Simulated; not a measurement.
## Hf3N5: geometry relaxation (part 1 of 3)

The run: geometry relaxation of Hf3N5 (slab, 8 atoms in the cell). Method and program: DFT PBEsol, scalar-relativistic, plane waves, PAW, no spin polarisation.

The structure derives from an entry of the Crystallography Open Database. The input holds or restrains some coordinates. It belongs to a series of runs on one base structure; here: N put at a hollow N-Hf site.

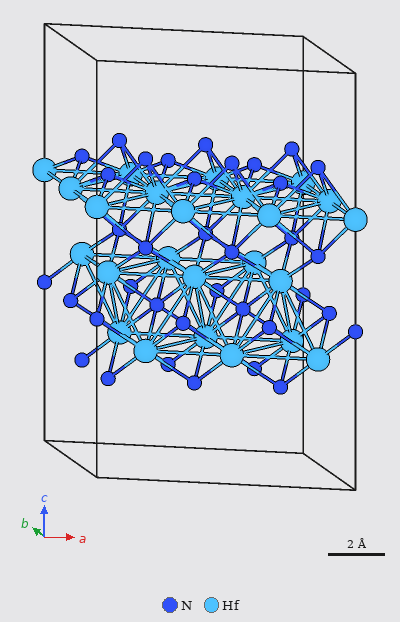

*The structure as given in the input (ball-and-stick view of the 3 × 2 repeat of the cell, with the vacuum cut short, seen slightly off an axis). An atom can appear more than once, as a periodic image.*

**Input**
```yaml
crystal:
  lattice:
    - [3.1830776023, 0.0, 0.0]
    - [-1.5915388012, 2.7566260658, 0.0]
    - [0.0, 0.0, 26.7969159374]
  atoms:
    - { symbol: "N", position: [0.3333333333, 0.6666666667, 0.3172006816] }
    - { symbol: Hf, position: [0.6666666667, 0.3333333333, 0.3656945453] }
    - { symbol: "N", position: [0.0, 0.0, 0.414188409] }
    - { symbol: Hf, position: [0.3333333333, 0.6666666667, 0.4632402669] }
    - { symbol: "N", position: [0.6666666667, 0.3333333333, 0.5076141085] }
    - { symbol: Hf, position: [0.0, 0.0, 0.5685910099] }
    - { symbol: "N", position: [0.3333333333, 0.6666666667, 0.5980476649] }
    - { symbol: "N", position: [0.6666666667, 0.3333333333, 0.6301409103] }
basis:
  ecutwfc: 420
kpoints:
  mp_grid: { grid: [9, 9, 1] }
hamiltonian:
  xc: pbesol
scf:
  occupations: { method: gaussian, width: 0.1 }
output:
  forces: true
  eigenvalues: true
  write_density: true
  write_potential: true
  elf: true
  volumetric_format: npy
relax:
  adjacent_minimum: "off"
  f_tol: 0.03
  max_steps: 70
  constraints: [{ sites: [0, 1, 2] }]
efield:
  axis: 3
  dipole_correction: true
  ramp_width: 0.04
```

Hardware: 2 threads of Intel Xeon (Granite Rapids), 32 GiB of memory available, shared host.

Launched with:
```bash
dft run input.yaml --threads 2 --pin off --max-ram 5120MiB --backend cpu --events-out ev --progress --plain --runs-dir out
```

**What the program printed**
```
Engine: dft, x86_64-unknown-linux-gnu
Pseudopotentials: kind: paw
Pseudopotential: N, paw, valence charge 5, recommended cutoff 420 eV (normal), N.paw
Pseudopotential: Hf, paw, valence charge 26, recommended cutoff 420 eV (normal), Hf.paw
Functional definition: PBEsol
  exchange = pbesol_x
  correlation = pbesol_c
Crystal: 8 atoms, lattice volume = 235.131 Å³
Basis set: ecut = 420 eV, 4613 PW (Γ), exchange–correlation on 48×48×360 points (8 copies of the dense FFT grid, shifted against one another)
Bands: 62, of which v1, the nominal top of the filled ones, is band 52 counted from 1 (51 counted from 0)
Symmetry: 6 space group operations
Space group: P3m1 (ITA 156), of the structure as read, at distance tolerance 6.2e-5 Å
k-points: 12 of 81 (time reversal used)
Non-local potential: N, projectors of the file, l = 0: 2, l = 1: 2, l = 2: 1
Non-local potential: Hf, projectors of the file, l = 0: 3, l = 1: 2, l = 2: 2, l = 3: 3
PAW form: soft (Blöchl's): semilocal exchange-correlation on the pseudo side does not see the compensation charge
PAW frozen core: N, regenerated for the run's functional, and the local potential with it (the file was generated under x = pbe(κ = 0.804, μ = 0.2195149727645171), c = pbe(β = 0.06672455060314922))
PAW frozen core: Hf, regenerated for the run's functional, and the local potential with it (the file was generated under x = pbe(κ = 0.804, μ = 0.2195149727645171), c = pbe(β = 0.06672455060314922))
PAW one-centre angular grid: N, 110 points (default); XC on 64 Gauss nodes
PAW one-centre angular grid: Hf, 590 points (default); XC on 64 Gauss nodes
Initial density: superposition of atomic densities (neutral atoms: chi_scale 0, normalization atom), corrected by the library's trained network
Initial wavefunctions: pseudopotential atomic-orbital guess
Functional: x = pbesol(κ = 0.804, μ = 0.12345679012345678), c = pbesol(β = 0.046)
SCF iter   1: F=—  HF=-48689.399251 eV  |F-HF|=—  |Δ(HF+E_count)|=         —  Δρ=1.39e-2  dr2=1.81e0  ethr=1.77e-3  p=0.065 e·Å  D=5.00e-2 V/Å  ΔV_dip=-1.34 eV  dr2_dipole=5.28e-1  V_vac-E_F(+/−)=6.76/8.10 eV  ⟨swp⟩=7.2  Hψ=3237  notcnv=0  defer=12
efield: sawtooth ramp at fractional position 0.9537 (placed from the atoms, in the widest stretch of the axis that holds none; the zero of the levels goes with the place), width 0.0400; the density the first Hamiltonian is built on has a dipole p = 0.065 e·Å; the dipole correction subtracts the counter field D = 5.00e-2 V/Å, which shifts the + side's vacuum level by -1.34 eV against the − side's; the planar-averaged density in the ramp window peaks in size at 2.5e-5 e/Å³
preconditioner: auto → LDOS  [metal: Δε(μ)=0.080 eV  Ē_g=16.527 eV  σ=0.100 eV  W_gap=0.38  n_scr=50 (ndim 8)  ℏωp=23.8 eV  f_vac=0.605  D(μ)=2.10/eV (n_scr^D=10)  β→1.0]
SCF iter   2: F=—  HF=-48689.410614 eV  |F-HF|=—  |Δ(HF+E_count)|=   1.14e-2  Δρ=2.41e-2  dr2=1.37e1  ethr=1.76e-3  p=0.088 e·Å  D=6.76e-2 V/Å  ΔV_dip=-1.81 eV  dr2_dipole=5.76e0  V_vac-E_F(+/−)=6.28/8.10 eV  ⟨swp⟩=3.0  Hψ=1154  notcnv=0  defer=52  recentre
SCF iter   3: F=—  HF=-48689.278139 eV  |F-HF|=—  |Δ(HF+E_count)|=   1.32e-1  Δρ=6.10e-3  dr2=7.65e-1  ethr=1.76e-3  p=0.071 e·Å  D=5.46e-2 V/Å  ΔV_dip=-1.46 eV  dr2_dipole=2.99e-1  V_vac-E_F(+/−)=6.61/8.07 eV  ⟨swp⟩=2.3  Hψ=1077  notcnv=0  defer=38
SCF iter   4: F=—  HF=-48689.253792 eV  |F-HF|=—  |Δ(HF+E_count)|=   2.43e-2  Δρ=3.28e-3  dr2=2.87e-1  ethr=7.42e-4  p=0.076 e·Å  D=5.85e-2 V/Å  ΔV_dip=-1.57 eV  dr2_dipole=1.20e-1  V_vac-E_F(+/−)=6.54/8.10 eV  ⟨swp⟩=1.8  Hψ=812  notcnv=0  defer=38
SCF iter   5: F=—  HF=-48689.248871 eV  |F-HF|=—  |Δ(HF+E_count)|=   4.92e-3  Δρ=1.87e-3  dr2=1.18e-1  ethr=2.79e-4  p=0.078 e·Å  D=5.99e-2 V/Å  ΔV_dip=-1.61 eV  dr2_dipole=5.11e-2  V_vac-E_F(+/−)=6.53/8.13 eV  ⟨swp⟩=1.2  Hψ=757  notcnv=0  defer=38
SCF iter   6: F=—  HF=-48689.247527 eV  |F-HF|=—  |Δ(HF+E_count)|=   1.34e-3  Δρ=1.11e-3  dr2=4.15e-2  ethr=1.14e-4  p=0.079 e·Å  D=6.08e-2 V/Å  ΔV_dip=-1.63 eV  dr2_dipole=1.80e-2  V_vac-E_F(+/−)=6.52/8.15 eV  ⟨swp⟩=1.3  Hψ=746  notcnv=0  defer=38
SCF iter   7: F=—  HF=-48689.246692 eV  |F-HF|=—  |Δ(HF+E_count)|=   8.36e-4  Δρ=1.43e-4  dr2=6.71e-5  ethr=4.03e-5  p=0.080 e·Å  D=6.18e-2 V/Å  ΔV_dip=-1.66 eV  dr2_dipole=1.31e-5  V_vac-E_F(+/−)=6.50/8.16 eV  ⟨swp⟩=1.7  Hψ=997  notcnv=0  defer=38
SCF iter   8: F=—  HF=-48689.246564 eV  |F-HF|=—  |Δ(HF+E_count)|=   1.28e-4  Δρ=1.36e-4  dr2=3.94e-4  ethr=2.18e-8  p=0.080 e·Å  D=6.18e-2 V/Å  ΔV_dip=-1.66 eV  dr2_dipole=1.56e-4  V_vac-E_F(+/−)=6.50/8.16 eV  ⟨swp⟩=26.9  Hψ=11409  notcnv=0
SCF iter   9: F=—  HF=-48689.246557 eV  |F-HF|=—  |Δ(HF+E_count)|=   6.78e-6  Δρ=5.42e-5  dr2=9.24e-5  ethr=6.51e-8  p=0.080 e·Å  D=6.17e-2 V/Å  ΔV_dip=-1.65 eV  dr2_dipole=4.05e-5  V_vac-E_F(+/−)=6.50/8.15 eV  ⟨swp⟩=2.0  Hψ=1038  notcnv=0
SCF iter  10: F=-48689.246547 eV  HF=-48689.246556 eV  |F-HF|=9.32e-6  |Δ(HF+E_count)|=   9.39e-7  Δρ=1.81e-5  dr2=6.81e-6  ethr=2.18e-8  p=0.080 e·Å  D=6.17e-2 V/Å  ΔV_dip=-1.65 eV  dr2_dipole=2.86e-6  V_vac-E_F(+/−)=6.50/8.15 eV  ⟨swp⟩=15.1  Hψ=7803  notcnv=0
SCF 1 converged in 10 iterations: F = -48689.246547 eV  dr2 = 6.81e-6
  greatest PAW one-centre occupation: 0.998 electrons in one spin orbital (limit 2), on the Hf atom at site 5 (counted from 0), in its partial waves of l = 3
relax step   1: F+E_penalty+E_count = -48689.24654696 eV  Δ(F+E_penalty+E_count) = +0.000e0 eV  max|allowed force component| = 2.389e0 eV/Å  Δτ_max = 0.0000 Å  (10 SCF iters, dr2 threshold 2.25e-5 eV, accepted)
Initial density: handed on by an earlier stage of this run
Initial wavefunctions: those handed on with the density
iter 1 solved again at ethr=8.04e-4 eV; its pass at ethr=3.10e-3 eV (dr2=8.28e-1 eV) is discarded
SCF iter   1: F=—  HF=-48689.878138 eV  |F-HF|=—  |Δ(HF+E_count)|=         —  Δρ=1.43e-2  dr2=8.48e-1  ethr=8.04e-4  p=0.080 e·Å  D=6.17e-2 V/Å  ΔV_dip=-1.65 eV  dr2_dipole=2.20e-1  V_vac-E_F(+/−)=6.52/8.18 eV  ⟨swp⟩=1.7  Hψ=2652  notcnv=0  defer=51
efield: sawtooth ramp at fractional position 0.9537 (handed on by an earlier solve), width 0.0400; the density the first Hamiltonian is built on has a dipole p = 0.080 e·Å; the dipole correction subtracts the counter field D = 6.17e-2 V/Å, which shifts the + side's vacuum level by -1.65 eV against the − side's; the planar-averaged density in the ramp window peaks in size at 1.7e-7 e/Å³
preconditioner: auto → LDOS  [metal: Δε(μ)=0.013 eV  Ē_g=16.638 eV  σ=0.100 eV  W_gap=0.08  n_scr=50 (ndim 8)  ℏωp=23.8 eV  f_vac=0.608  D(μ)=5.79/eV (n_scr^D=18)  β→1.0]
SCF iter   2: F=—  HF=-48689.812302 eV  |F-HF|=—  |Δ(HF+E_count)|=   6.58e-2  Δρ=5.48e-3  dr2=4.11e-2  ethr=8.04e-4  p=0.083 e·Å  D=6.42e-2 V/Å  ΔV_dip=-1.72 eV  dr2_dipole=5.85e-4  V_vac-E_F(+/−)=6.41/8.13 eV  ⟨swp⟩=2.1  Hψ=1229  notcnv=0  defer=51
SCF iter   3: F=—  HF=-48689.808075 eV  |F-HF|=—  |Δ(HF+E_count)|=   4.23e-3  Δρ=2.64e-3  dr2=2.60e-2  ethr=3.99e-5  p=0.089 e·Å  D=6.85e-2 V/Å  ΔV_dip=-1.84 eV  dr2_dipole=3.39e-3  V_vac-E_F(+/−)=6.30/8.14 eV  ⟨swp⟩=3.0  Hψ=1785  notcnv=0  defer=58
SCF iter   4: F=—  HF=-48689.804273 eV  |F-HF|=—  |Δ(HF+E_count)|=   3.80e-3  Δρ=9.87e-4  dr2=4.40e-3  ethr=2.53e-5  p=0.088 e·Å  D=6.75e-2 V/Å  ΔV_dip=-1.81 eV  dr2_dipole=3.04e-4  V_vac-E_F(+/−)=6.32/8.13 eV  ⟨swp⟩=2.0  Hψ=1233  notcnv=0  defer=58
SCF iter   5: F=—  HF=-48689.803866 eV  |F-HF|=—  |Δ(HF+E_count)|=   4.06e-4  Δρ=5.09e-4  dr2=8.09e-4  ethr=4.27e-6  p=0.088 e·Å  D=6.76e-2 V/Å  ΔV_dip=-1.81 eV  dr2_dipole=9.35e-5  V_vac-E_F(+/−)=6.32/8.13 eV  ⟨swp⟩=2.2  Hψ=1308  notcnv=0  defer=58
SCF iter   6: F=—  HF=-48689.803840 eV  |F-HF|=—  |Δ(HF+E_count)|=   2.66e-5  Δρ=1.17e-4  dr2=3.53e-5  ethr=9.71e-8  p=0.088 e·Å  D=6.76e-2 V/Å  ΔV_dip=-1.81 eV  dr2_dipole=2.64e-6  V_vac-E_F(+/−)=6.32/8.13 eV  ⟨swp⟩=24.6  Hψ=10715  notcnv=0
SCF iter   7: F=-48689.803855 eV  HF=-48689.803855 eV  |F-HF|=1.68e-7  |Δ(HF+E_count)|=   1.53e-5  Δρ=3.90e-5  dr2=4.48e-6  ethr=3.43e-8  p=0.088 e·Å  D=6.76e-2 V/Å  ΔV_dip=-1.81 eV  dr2_dipole=3.10e-8  V_vac-E_F(+/−)=6.32/8.13 eV  ⟨swp⟩=15.8  Hψ=9168  notcnv=0
SCF 2 converged in 7 iterations: F = -48689.803855 eV  dr2 = 4.48e-6
[... from here on the iterations of each SCF are left out, up to the last one ...]
relax step   2: F+E_penalty+E_count = -48689.80385517 eV  Δ(F+E_penalty+E_count) = -5.573e-1 eV  max|allowed force component| = 2.487e0 eV/Å  Δτ_max = 0.1510 Å  (7 SCF iters, dr2 threshold 1.00e-4 eV, accepted)
efield: sawtooth ramp at fractional position 0.9537 (handed on by an earlier solve), width 0.0400; the density the first Hamiltonian is built on has a dipole p = 0.088 e·Å; the dipole correction subtracts the counter field D = 6.76e-2 V/Å, which shifts the + side's vacuum level by -1.81 eV against the − side's; the planar-averaged density in the ramp window peaks in size at 1.4e-6 e/Å³
preconditioner: auto → LDOS  [metal: Δε(μ)=0.092 eV  Ē_g=16.772 eV  σ=0.100 eV  W_gap=0.45  n_scr=50 (ndim 8)  ℏωp=23.8 eV  f_vac=0.612  D(μ)=3.53/eV (n_scr^D=14)  β→1.0]
SCF 3 converged in 7 iterations: F = -48690.055040 eV  dr2 = 1.34e-5
  Residual-converged pass: ⟨swp⟩=1.1  Hψ=793  notcnv=0  max |occ|·‖R‖ = 7.0e-9 eV (tolerance 1.0e-8 eV)  dr2=1.34e-5  dr2_onsite=4.82e-7  max |Δocc| = 4.6e-11
relax step   3: F+E_penalty+E_count = -48690.05503994 eV  Δ(F+E_penalty+E_count) = -2.512e-1 eV  max|allowed force component| = 1.848e0 eV/Å  Δτ_max = 0.1953 Å  (7 SCF iters, dr2 threshold 1.00e-4 eV, accepted)
efield: sawtooth ramp at fractional position 0.9537 (handed on by an earlier solve), width 0.0400; the density the first Hamiltonian is built on has a dipole p = 0.100 e·Å; the dipole correction subtracts the counter field D = 7.66e-2 V/Å, which shifts the + side's vacuum level by -2.05 eV against the − side's; the planar-averaged density in the ramp window peaks in size at 8.1e-7 e/Å³
preconditioner: auto → LDOS  [metal: Δε(μ)=0.030 eV  Ē_g=16.772 eV  σ=0.100 eV  W_gap=0.17  n_scr=50 (ndim 8)  ℏωp=23.8 eV  f_vac=0.614  D(μ)=4.19/eV (n_scr^D=14)  β→1.0]
SCF 4 converged in 6 iterations: F = -48690.163027 eV  dr2 = 1.85e-5
relax step   4: F+E_penalty+E_count = -48690.16302674 eV  Δ(F+E_penalty+E_count) = -1.080e-1 eV  max|allowed force component| = 1.135e0 eV/Å  Δτ_max = 0.0714 Å  (6 SCF iters, dr2 threshold 1.00e-4 eV, accepted)
efield: sawtooth ramp at fractional position 0.9537 (handed on by an earlier solve), width 0.0400; the density the first Hamiltonian is built on has a dipole p = 0.097 e·Å; the dipole correction subtracts the counter field D = 7.45e-2 V/Å, which shifts the + side's vacuum level by -2.00 eV against the − side's; the planar-averaged density in the ramp window peaks in size at 1.0e-6 e/Å³
preconditioner: auto → LDOS  [metal: Δε(μ)=0.023 eV  Ē_g=16.707 eV  σ=0.100 eV  W_gap=0.13  n_scr=50 (ndim 8)  ℏωp=23.8 eV  f_vac=0.610  D(μ)=4.77/eV (n_scr^D=16)  β→1.0]
SCF 5 converged in 7 iterations: F = -48690.238069 eV  dr2 = 6.10e-6
relax step   5: F+E_penalty+E_count = -48690.23806910 eV  Δ(F+E_penalty+E_count) = -7.504e-2 eV  max|allowed force component| = 6.323e-1 eV/Å  Δτ_max = 0.1164 Å  (7 SCF iters, dr2 threshold 1.00e-4 eV, accepted)
efield: sawtooth ramp at fractional position 0.9537 (handed on by an earlier solve), width 0.0400; the density the first Hamiltonian is built on has a dipole p = 0.094 e·Å; the dipole correction subtracts the counter field D = 7.27e-2 V/Å, which shifts the + side's vacuum level by -1.95 eV against the − side's; the planar-averaged density in the ramp window peaks in size at 1.2e-6 e/Å³
preconditioner: auto → LDOS  [metal: Δε(μ)=0.017 eV  Ē_g=16.689 eV  σ=0.100 eV  W_gap=0.09  n_scr=50 (ndim 8)  ℏωp=23.8 eV  f_vac=0.608  D(μ)=5.60/eV (n_scr^D=16)  β→1.0]
SCF 6 converged in 6 iterations: F = -48690.237175 eV  dr2 = 3.34e-5
```

Timing: the PBEsol relaxation behind this (8 atoms in its input) needed 55 s of wall time on 2 threads of Intel Xeon 6975P-C (Granite Rapids). The machine was shared, and the program was a development build.
